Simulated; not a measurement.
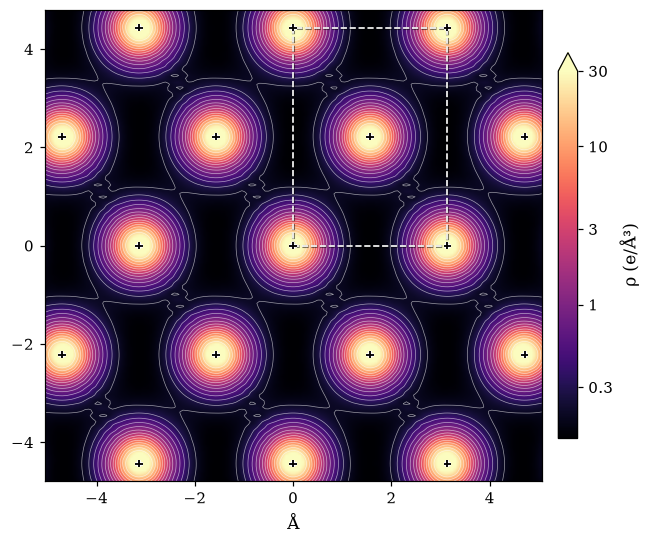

The valence charge density (pseudo) on a plane through atoms (crosses mark nuclei in the plane).

These are results of Kohn-Sham DFT of a periodic cell, PBE0, built-in PAW, not measurements.

Candidates:
A. Zn, a = 3.14 Å, b = 3.14 Å, c = 3.14 Å, α = 90.00°, β = 90.00°, γ = 90.00°. Space group Im-3m; a cell that goes back to a database of computed crystals (as listed there, or changed since), not necessarily the ambient phase; computed pressure about −3 GPa in this cell.
B. Hf, a = 4.41 Å, b = 4.41 Å, c = 4.41 Å, α = 90.00°, β = 90.00°, γ = 90.00°. Space group Fm-3m; computed pressure about 6 GPa in this cell.
C. C, a = 3.64 Å, b = 3.64 Å, c = 3.64 Å, α = 90.00°, β = 90.00°, γ = 90.00°. Space group Fd-3m; computed pressure about −31 GPa in this cell.

Which candidate gave the map?

Answer. Candidate A: Zn on the (11̄0) plane of the conventional cell, which holds Zn. Zn–Zn (2.72 Å): the density is about 0.23 e/Å³ at the midpoint, with its minimum of 0.2 e/Å³ about 1.5 Å from Zn.

Time and hardware: 3 timed runs behind this (PBE0 single point) needed 9 to 25 s of wall time each, on 2 threads of AMD EPYC 7R13 (Zen 3) or Arm Neoverse N1, plus one NVIDIA H100 GPU for 2 of the runs. The hosts were shared with other jobs. The program was a development build.
